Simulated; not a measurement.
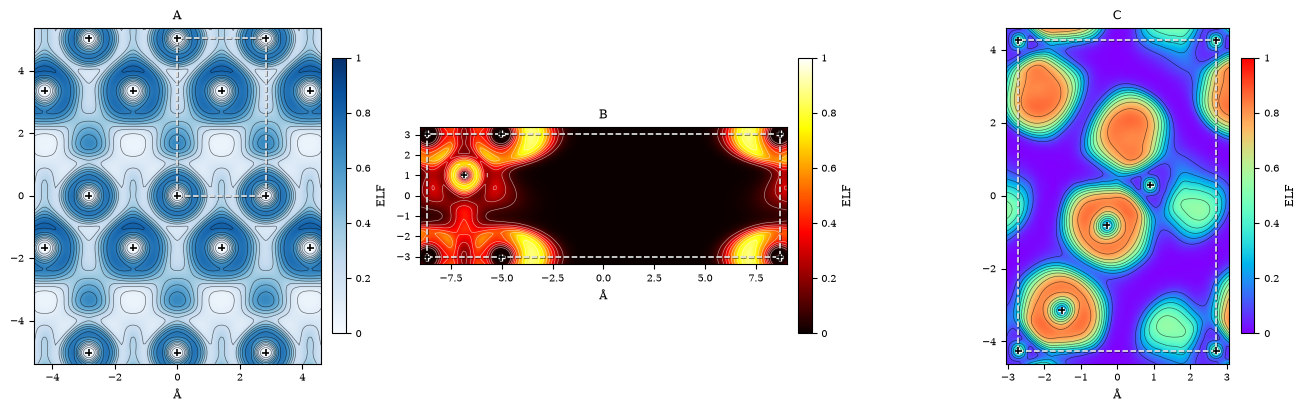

The electron localisation function of 3 systems, each on a plane through atoms (crosses mark nuclei in the plane).

Theory: DFT PBE+D3(BJ), scalar-relativistic, plane waves, PAW.

System 1: SiO₂, the (110) plane of the conventional cell. Space group P3₂21.

System 2: Te₂W, the (110) plane of the conventional cell. Space group P-6m2; a structure from a database of computed crystals, not necessarily the ambient phase.

System 3: WC, the (110) plane of the conventional cell. Space group P-6m2.

```xyz
2
Lattice="2.9019 0.0000 0.0000 -1.4510 2.5131 0.0000 0.0000 0.0000 2.8327" Properties=species:S:1:pos:R:3 pbc="T T T"
W     0.0000    0.0000    0.0000
C     1.4510    0.8377    1.4163
```

Q: Match each panel to its system.

A: Panel A is system 3, WC: the plane holds W and C. W–C (2.19 Å): the ELF peaks at about 0.80 in the valence shell of C, 0.7 Å from its nucleus, and is about 0.30 at the midpoint. Panel B is system 2, Te₂W: the plane holds Te and W. Te–W (2.73 Å): the ELF peaks at about 0.65 between the atoms. Panel C is system 1, SiO₂: the plane holds Si and O. Si–O (1.63 Å): the ELF peaks at about 0.85 between the atoms, as expected for a polar covalent bond.

Cost: 3 timed runs behind this (PBE+D3(BJ) cell relaxation; inputs of 2 to 9 atoms) needed 8.6 to 69 s of wall time each, on 1 to 4 threads of various Arm Neoverse and Intel Xeon processors. Launch command of the longest: `dft run input.yaml --threads 1 --pin off --max-ram 2560MiB --backend cpu --events-out ev --progress --plain --runs-dir out`. The hosts were shared, and the program was a development build.
